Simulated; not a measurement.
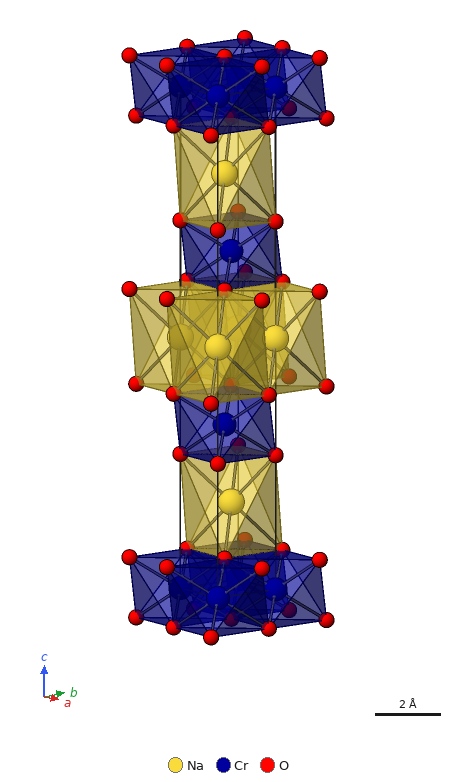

Figure 1. The input geometry (polyhedral view of the cell 3 times as large as that of the calculation, set on its symmetry axes, seen slightly off an axis; polyhedra are completed across the faces of the cell). An atom can appear more than once, as a periodic image.

**Run report: NaCrO₂, single-point calculation**

NaCrO₂ (4 atoms in the cell), set up with DFT, PBE, all-electron PAW with datasets made for the crystal, scalar-relativistic.

The structure derives from a Materials Project entry. It belongs to a series of runs on one base structure; here: anisotropy by the force theorem, datasets made for the crystal.

### The input
```yaml
crystal:
  lattice:
    - [1.4954021916, 0.8633708578, 5.2541103959]
    - [-1.4954021916, 0.8633708578, 5.2541103959]
    - [0.0, -1.7267417157, 5.2541103959]
  atoms:
    - { symbol: Na, position: [0.5, 0.5, 0.5] }
    - { symbol: Cr, position: [0.0, 0.0, 0.0], spin: 2.4 }
    - { symbol: O, position: [0.26719628, 0.26719628, 0.26719628] }
    - { symbol: O, position: [0.73280372, 0.73280372, 0.73280372] }
magnetization:
  spin_polarized: true
kpoints:
  mp_grid: { grid: [10, 10, 10] }
scf:
  occupations: { method: fermi_dirac, width: 0.05 }
  lower_state_search: "off"
hamiltonian:
  xc: pbe
  pseudopotentials: { kind: all_electron, datasets: crystal }
output:
  eigenvalues: false
  eigenstates:
    nscf_kmesh: { grid: [15, 15, 15] }
    top_band: c42
    magnetocrystalline_anisotropy:
      directions: [[0.0, 0.0, 1.0], [1.0, 0.0, 0.0], [0.8660254, 0.5, 0.0]]
```

Hardware: 2 threads of Intel Xeon @ 2.50GHz (Skylake/Cascade Lake), 32 GiB of memory available, shared host.

Command:
```bash
dft run input.yaml --threads 2 --pin off --max-ram 6144MiB --backend cpu --events-out ev --progress --plain --runs-dir out
```

### What the program printed
```
settings of this run that can trade accuracy for cost: output.eigenvalues: false. Do not mix this run's numbers with those of runs without the same settings; the input reference describes each key
basis.fft_grid_basis auto: the FFT boxes are laid along the combinations [[1, 0, -1], [0, 1, -1], [0, 0, 1]] of the cell's own vectors, 2.991, 2.991 and 5.531 Å long. The dense box has 24×24×40 points. Along the cell's own vectors, as sized, it would have 40×40×40, 2.78 times as many. Of the 12 symmetry operations that the crystal satisfies within crystal.symmetry.tolerance (time reversal apart; of a slab, those that keep its plane) the dense box along the cell's own vectors carries 12, and the one as laid loses 8 of those. basis.fft_grid_basis: typed keeps the cell's own vectors: state it where this run's energies or levels are differenced outside the engine with another run's, or held beside a run that keeps those vectors.
hamiltonian.pseudopotentials.datasets: crystal makes datasets for this crystal and solves the spheres of its atoms anew in each pass: cutoff 490.0 eV, the density's 1960.0 eV; recipe f8473820c140.33, for an error of 0.50 meV an atom under PBE, 2.0 meV for the cell; an energy difference from a run of another recipe may be off by several times the error for the cell, under r2SCAN by more, where some 0.1 meV an atom stays at smaller errors; in a run that uses the all-electron wave functions in the spheres, carries its plane waves along with the cell (elastic.basis: deformed) or is on a recipe of such a run or, without exact exchange, of a hybrid, they include no finite-basis correction of the energy (for plane waves above the cutoff): energies differ from those of runs with it by up to 1.1 meV an atom at a dataset_error of 0.2 meV (4 under r2SCAN), and by more at a larger error or with an open f shell (one dataset_recipe, of a run without it, keeps both alike, but for a hybrid, which always has it); O in spheres of 0.926 Å, 6 of its electrons in bands; Na in spheres of 1.376 Å, 9 of its electrons in bands; Cr in spheres of 1.090 Å, 14 of its electrons in bands
band count auto-derived: 24 (N_el = 35.0; filled up to band 18; 23 by the electrons, moments and atoms)
Engine: dft, x86_64-unknown-linux-gnu
Pseudopotentials: kind: all_electron
Pseudopotential: Na, paw, valence charge 9, recommended cutoff 490 eV (normal), crystal/all_electron/pbe/scalar/gaussian/Na, Koelling and Harmon's equation, gaussian nucleus
Pseudopotential: Cr, paw, valence charge 14, recommended cutoff 490 eV (normal), crystal/all_electron/pbe/scalar/gaussian/Cr, Koelling and Harmon's equation, gaussian nucleus
Pseudopotential: O, paw, valence charge 6, recommended cutoff 490 eV (normal), crystal/all_electron/pbe/scalar/gaussian/O, Koelling and Harmon's equation, gaussian nucleus
Functional definition: PBE
  parameter kappa = 0.804
  parameter beta = 0.06672455060314922
  exchange = pbe_x(kappa = kappa, mu = beta*pi^2/3)
  correlation = pbe_c(beta = beta)
Error: memory limit exceeded: the `nscf pass` phase of `eigenstates` needs 6.12 GiB against the run's memory maximum of 6.00 GiB; largest carriers: site augmentations 4.56 GiB, wavefunctions 0.70 GiB, ion tables 0.37 GiB, unmodelled-tail allowance 0.30 GiB, source scf tables 0.15 GiB; a later phase of this entry needs more than this one; wavefunction blocks cannot be spilled: a non-self-consistent pass keeps every wavefunction block in memory
with nothing else changed it takes a maximum of at least 6.12 GiB, with nothing to spare, and 6.74 GiB leaves up to a tenth: --max-ram 6.74GiB where that set the maximum, else more of the term that did, and with no share typed, where 6.74 GiB is over 0.88 of the host's memory or its container's limit, a share of 0.88 or more that holds the maximum too (--max-ram-frac F), where one does; The budget is ten elevenths of this run's memory maximum, which was set by `override`, `--max-ram`. Only more of that lifts it, as far as the next of its terms, where there is one: `probe`, the memory found free on the host or within its container's limit (plus what this process already holds); `hard-limit-fraction`, `--max-ram-frac`'s share of the host's memory or its container's limit, at most the whole. Or run on fewer --threads (every phase holds memory for each worker), or reduce the deck (k-points, bands, cutoff, basis.xc_grid; a resume cannot: its deck is fixed); --dry-run prints the memory plan (there is none under scf.eigensolver.kind: dense, nor of a phonons: deck that is refused for the q-mesh of its integrals; under relax.cell it leaves out what runs after the relaxation; the manual's page Python interface lists what else it leaves out, under The engine at run.memory_plan())
`eigenstates` follows the SCF: where the deck gives it k-points, a mesh or a band count of its own, those are what to reduce (not on a resume, whose deck is fixed)
```

### What the run reported

| quantity | value |
| --- | --- |
| outcome | refused by the program |
| space group (tolerance 0.01 Å) | R-3m (166) |

### Diagnosis

The program refused the input: “memory limit exceeded: the `nscf pass` phase of `eigenstates` needs 6.12 GiB against the run's memory maximum of 6.00 GiB; largest carriers: site augmentations 4.56 GiB, wavefunctions 0.70 GiB, ion tables 0.37 GiB, unmodelled-tail allowance 0.30 GiB, source scf tables 0.15 GiB; a later phase of this entry needs more than this one …”

Cost: the run behind this (4 atoms in its input) lasted 1.6 s of wall time on 2 threads of Intel Xeon Platinum 8259CL (Skylake/Cascade Lake). The machine was shared, so the time is rough. The program was a development build.
